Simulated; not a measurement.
## Band-structure calculation, with input and output: Co3O4 (part 2 of 2)

The same run, continued: Co3O4 (14 atoms in the cell); DFT PBE, scalar-relativistic, plane waves, PAW, spin-polarised; cutoff 420 eV, 8×8×8 k-mesh, Gaussian smearing of 0.05 eV, collinear spins. The structure derives from an entry of the Crystallography Open Database.

Geometry of the input (Å; fractional positions):
```
0.0000  4.0511  4.0511
4.0511  0.0000  4.0511
4.0511  4.0511  0.0000
Co 0.6250  0.6250  0.6250
Co 0.1250  0.6250  0.6250
Co 0.6250  0.6250  0.1250
Co 0.6250  0.1250  0.6250
Co 0.0000  0.0000  0.0000
Co 0.2500  0.2500  0.2500
O  0.3878  0.3878  0.3878
O  0.4135  0.8622  0.8622
O  0.3878  0.3878  0.8365
O  0.8622  0.4135  0.8622
O  0.8365  0.3878  0.3878
O  0.8622  0.8622  0.8622
O  0.3878  0.8365  0.3878
O  0.8622  0.8622  0.4135
```

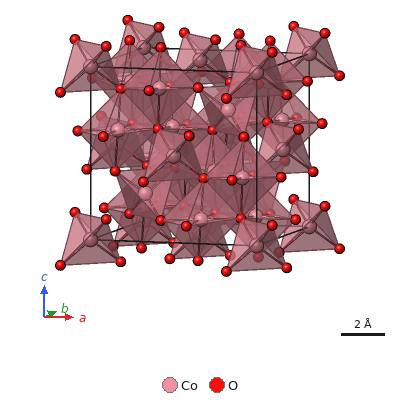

The structure as given in the input (polyhedral view of the cell 4 times as large as that of the calculation, set on its symmetry axes, seen slightly off an axis; polyhedra are completed across the faces of the cell).

**Log, continued**
```
  k-point 1 ↑: bands = ["-84.2127", "-84.2125", "-82.8757", "-82.8701", "-82.8700", "-82.8700", "-47.4958", "-47.4958", "-47.4958", "-47.4946", "-47.4946", "-47.4946", "-46.2484", "-46.1962", "-46.1949", "-46.1949", "-46.1468", "-46.1468", "-46.1415", "-46.1405", "-46.1405", "-46.1266", "-46.1266", "-46.1258", "-8.2642", "-6.9363", "-6.6546", "-6.6277", "-6.6277", "-6.5658", "-6.5647", "-6.5647", "3.9386", "4.8505", "4.8505", "4.8697", "5.2903", "5.7239", "5.7239", "6.5422", "6.5422", "6.6801", "6.6831", "6.6831", "7.2178", "7.2178", "7.2282", "7.2756", "7.3588", "7.3588", "8.5232", "8.5232", "8.6429", "8.7211", "8.7937", "8.7937", "10.0989", "10.0989", "10.3739", "10.3903", "10.3903", "10.7085", "10.7085", "10.8604", "10.8604", "10.9721", "11.2394", "11.2394", "11.3386", "11.6139", "11.6139", "11.6605", "11.6870", "11.6870", "11.7052", "11.8587", "11.8587", "11.9171", "13.9707", "14.0046", "14.0046", "14.0905", "14.0905", "14.1040", "14.3675", "14.3675", "15.8712", "19.6566", "20.0768", "20.0768", "20.6061", "20.8924", "20.8924", "20.9307", "23.4777", "25.0241", "25.0840", "25.0840", "25.5234", "25.5234", "26.2260", "26.2260", "26.6562", "27.5937", "28.3444", "28.6120", "28.6120", "29.5808", "29.5808", "30.0438", "30.6258", "30.6258", "31.7513", "32.0147", "32.0316", "32.0316", "32.1051", "32.1254", "32.1254", "33.0039", "33.0039", "34.6459", "34.6518", "35.2479", "35.2479", "37.6980", "37.6980", "37.7888", "38.2011", "38.2358", "38.2358", "38.8508", "39.1887", "39.1887"]
  k-point 2 ↑: bands = ["-84.2126", "-84.2125", "-82.8753", "-82.8706", "-82.8700", "-82.8700", "-47.4959", "-47.4959", "-47.4957", "-47.4946", "-47.4945", "-47.4945", "-46.2437", "-46.1985", "-46.1939", "-46.1939", "-46.1460", "-46.1460", "-46.1439", "-46.1403", "-46.1403", "-46.1286", "-46.1286", "-46.1258", "-8.1432", "-7.0591", "-6.6930", "-6.6488", "-6.6488", "-6.5731", "-6.5463", "-6.5463", "4.1604", "5.0169", "5.0169", "5.0687", "5.3117", "5.7707", "5.7707", "6.4129", "6.4129", "6.7073", "6.7280", "6.7280", "7.1382", "7.1655", "7.1655", "7.2116", "7.3952", "7.3952", "8.1918", "8.1918", "8.2002", "8.7587", "8.7587", "8.8296", "10.3015", "10.3015", "10.3516", "10.4585", "10.4585", "10.5188", "10.6305", "10.6305", "10.9364", "10.9364", "11.1610", "11.1610", "11.4398", "11.6482", "11.6482", "11.6603", "11.7470", "11.7470", "11.7927", "11.8958", "11.8958", "12.0172", "13.8170", "13.9268", "13.9268", "13.9738", "13.9738", "14.0319", "14.2829", "14.2829", "16.4264", "19.1812", "20.1899", "20.1899", "20.9845", "21.5587", "21.5587", "21.7363", "23.7022", "24.7853", "24.9203", "24.9203", "25.6050", "25.6050", "25.9233", "25.9233", "26.4528", "27.0979", "28.2083", "28.3018", "28.3018", "29.3835", "29.3835", "30.3178", "30.3488", "30.6919", "30.6919", "31.8596", "31.8757", "31.8757", "32.1562", "32.2880", "32.2880", "33.0793", "33.0793", "34.7091", "35.2865", "36.2488", "36.2488", "36.9003", "36.9003", "36.9514", "37.9573", "37.9573", "38.3013", "38.3013", "38.9005", "39.8958"]
  k-point 28 ↓: bands = ["-82.7491", "-82.7491", "-82.7462", "-82.7462", "-81.3991", "-81.3991", "-46.1558", "-46.1558", "-46.1246", "-46.1246", "-45.9978", "-45.9978", "-45.9919", "-45.9919", "-45.9864", "-45.9864", "-45.9811", "-45.9811", "-44.7456", "-44.7456", "-44.7446", "-44.7446", "-44.7437", "-44.7437", "-7.4195", "-7.4195", "-6.7446", "-6.7446", "-6.4002", "-6.4002", "-6.3926", "-6.3926", "5.3263", "5.3263", "5.7092", "5.7092", "6.0776", "6.0776", "6.3208", "6.3208", "6.3369", "6.3369", "6.9770", "6.9770", "7.1814", "7.1814", "7.2597", "7.2597", "7.6451", "7.6451", "8.1110", "8.1110", "8.6970", "8.6970", "8.7663", "8.7663", "11.3090", "11.3090", "11.3477", "11.3477", "11.5207", "11.5207", "11.6532", "11.6532", "11.7365", "11.7365", "11.8716", "11.8716", "12.1273", "12.1273", "12.2622", "12.2622", "12.9286", "12.9286", "13.1473", "13.1473", "13.3267", "13.3267", "13.9614", "13.9614", "14.1320", "14.1320", "14.2686", "14.2686", "14.4510", "14.4510", "19.3104", "19.3104", "20.5978", "20.5978", "23.1755", "23.1755", "23.7409", "23.7409", "24.9389", "24.9389", "25.0394", "25.0394", "25.1208", "25.1208", "25.6005", "25.6005", "26.9171", "26.9171", "27.0847", "27.0847", "28.7015", "28.7015", "28.7535", "28.7535", "30.3496", "30.3496", "30.4114", "30.4114", "31.7872", "31.7872", "32.0817", "32.0817", "33.3373", "33.3373", "34.3838", "34.3838", "36.1900", "36.1900", "36.2996", "36.2996", "37.5885", "37.5885", "38.2847", "38.2847", "39.4808", "39.4808", "40.4681", "40.4681"]
--- Löwdin populations: 14 sites ---
  site symbol       q [e]    m [muB]
     0     Co     15.9484     0.0931
     1     Co     15.9484     0.0931
     2     Co     15.9484     0.0931
     3     Co     15.9484     0.0931
     4     Co     15.8611     2.3507
     5     Co     15.8611     2.3507
     6      O      6.7354     0.1068
     7      O      6.7354     0.1068
     8      O      6.7354     0.1068
     9      O      6.7354     0.1068
    10      O      6.7354     0.1068
    11      O      6.7354     0.1068
    12      O      6.7354     0.1068
    13      O      6.7354     0.1068
  spilling = 0.004009 (of n_electrons = 150.000000)
```

**File populations.tsv**
```
# site	symbol	l	j	q_up	q_dn
# orbitals = lowdin
# n_electrons = 150.000000
# spilling = 0.004009
0	Co	0_3S	-	0.994185	0.994045
0	Co	0_4S	-	0.230892	0.231579
0	Co	1_3P	-	2.998974	2.998593
0	Co	2_3D	-	3.796685	3.703458
1	Co	0_3S	-	0.994185	0.994045
1	Co	0_4S	-	0.230892	0.231579
1	Co	1_3P	-	2.998974	2.998593
1	Co	2_3D	-	3.796685	3.703458
2	Co	0_3S	-	0.994185	0.994045
2	Co	0_4S	-	0.230892	0.231579
2	Co	1_3P	-	2.998974	2.998593
2	Co	2_3D	-	3.796685	3.703458
3	Co	0_3S	-	0.994185	0.994045
3	Co	0_4S	-	0.230892	0.231579
3	Co	1_3P	-	2.998974	2.998593
3	Co	2_3D	-	3.796685	3.703458
4	Co	0_3S	-	0.996409	0.996673
4	Co	0_4S	-	0.236555	0.222111
4	Co	1_3P	-	2.998798	2.997690
4	Co	2_3D	-	4.874135	2.538698
5	Co	0_3S	-	0.996409	0.996673
5	Co	0_4S	-	0.236555	0.222111
5	Co	1_3P	-	2.998798	2.997690
5	Co	2_3D	-	4.874135	2.538698
6	O	0_2S	-	0.908866	0.895052
6	O	1_2P	-	2.512224	2.419221
7	O	0_2S	-	0.908866	0.895052
7	O	1_2P	-	2.512224	2.419221
8	O	0_2S	-	0.908866	0.895052
8	O	1_2P	-	2.512224	2.419221
9	O	0_2S	-	0.908866	0.895052
9	O	1_2P	-	2.512224	2.419221
10	O	0_2S	-	0.908866	0.895052
10	O	1_2P	-	2.512224	2.419221
11	O	0_2S	-	0.908866	0.895052
11	O	1_2P	-	2.512224	2.419221
12	O	0_2S	-	0.908866	0.895052
12	O	1_2P	-	2.512224	2.419221
13	O	0_2S	-	0.908866	0.895052
13	O	1_2P	-	2.512224	2.419221
```

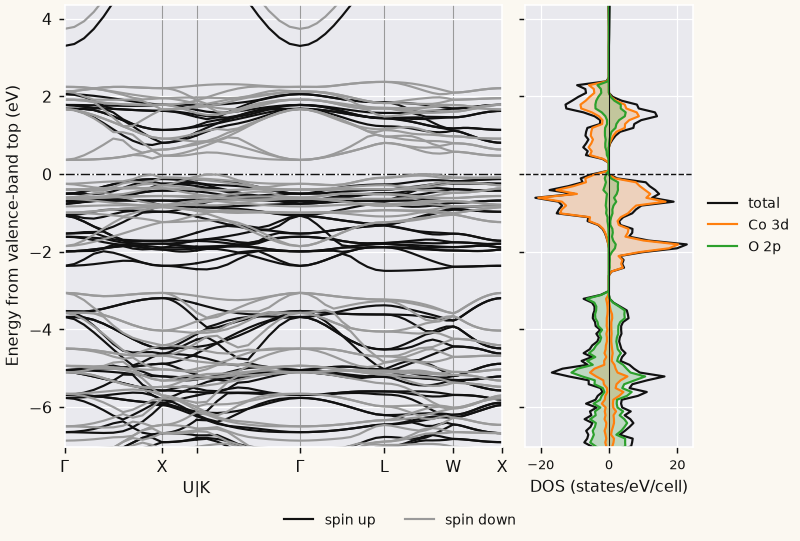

Band structure along Γ–X–U|K–Γ–L–W–X and density of states (projected on Löwdin-orthogonalised atomic shells), with energies from the valence-band top. There is a gap of 0.36 eV on this path.

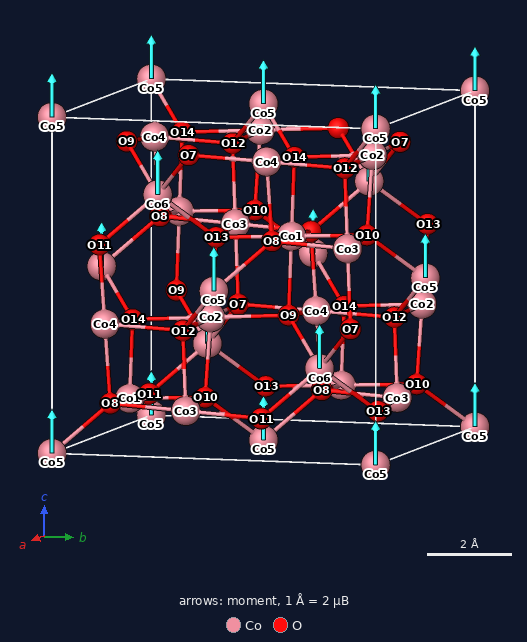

Magnetic moments of the sites as teal arrows (ball-and-stick view of the cell 4 times as large as that of the calculation, set on its symmetry axes, seen slightly off an axis; atoms are numbered from 1 in the order of the input); small moments hardly show. The run is collinear, so the axis drawn is arbitrary. Site moments: Co5, Co6 (2.18 μB); Co1, Co2, Co3, Co4 (0.10 μB); all 8 O atoms (0.07 μB). They are counted near the atoms and needn't add up to the moment of the cell.

**Key numbers**

```tsv
quantity	value
outcome	converged
space group (tolerance 0.01 Å)	Fd-3m (227)
electrons treated	150
free energy	−35290.8616 eV
Fermi energy	12.542 eV
gap on the k-point mesh	0.36 eV
gap on the band path	0.36 eV
net moment of the cell	6.00 μB
integrated absolute moment	6.08 μB
pressure	0.01 GPa
largest force (length of the vector)	under 0.001 eV/Å
hardware	4 threads of Arm Neoverse V1, 24 GiB of memory available, shared host
wall time	1.7 min (CPU time 6.7 min)
peak memory	1.8 GiB
```

**Notes**

The program warns: no lower state was ruled out. Semilocal DFT without U tends to delocalise the d electrons of such compounds and to underestimate the gap. Gaps of Fe, Co and Ni magnets come out somewhat low on these PAW datasets. A lower state was found for this cell.
